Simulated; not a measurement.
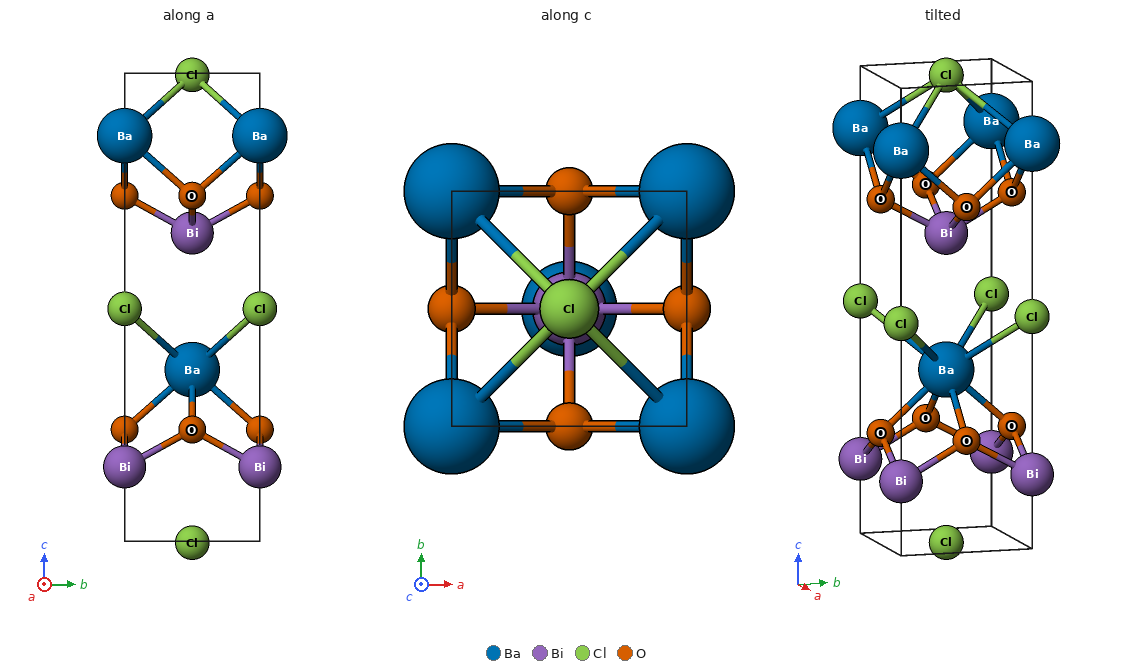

A ball-and-stick rendering, viewed along the a axis, along the c axis and slightly off an axis. The conventional unit cell is outlined; an atom on or near a face, edge or corner is repeated at each equivalent position.

A stick is drawn for Ba–Cl up to 4.01 Å, Ba–O up to 3.20 Å, Bi–O up to 2.73 Å (cut-off distances).

**What composition does the cell have?**

BaBiClO2. The cell holds 2 Ba, 2 Bi, 2 Cl, 4 O, counting shared atoms by their share.

**Which Bravais lattice does it have?**

Body-centred tetragonal.

**Determine the space group.**

I4mm (No. 107), with Ba on 2a, Bi on 2a, Cl on 2a and O on 4b.

**Describe the bonded network.**

The contacts within bonding distance build BaBiClO2 layers parallel to (001).

Starting structure: a structure listed in the Materials Project. The cell was then strained or its atoms displaced on purpose. It was the input of a calculation with the program.

At this level of theory the run's own cell isn't at rest (compressed, at 9 GPa), so its distances can differ from those at equilibrium, the more so the softer the solid.

Cost: the r2SCAN single point behind this (5 atoms in its input) needed 19 s of wall time on 4 threads of Intel Xeon Platinum 8259CL (Skylake/Cascade Lake), with a peak memory of 0.78 GiB. The host was shared, and the program was a development build.
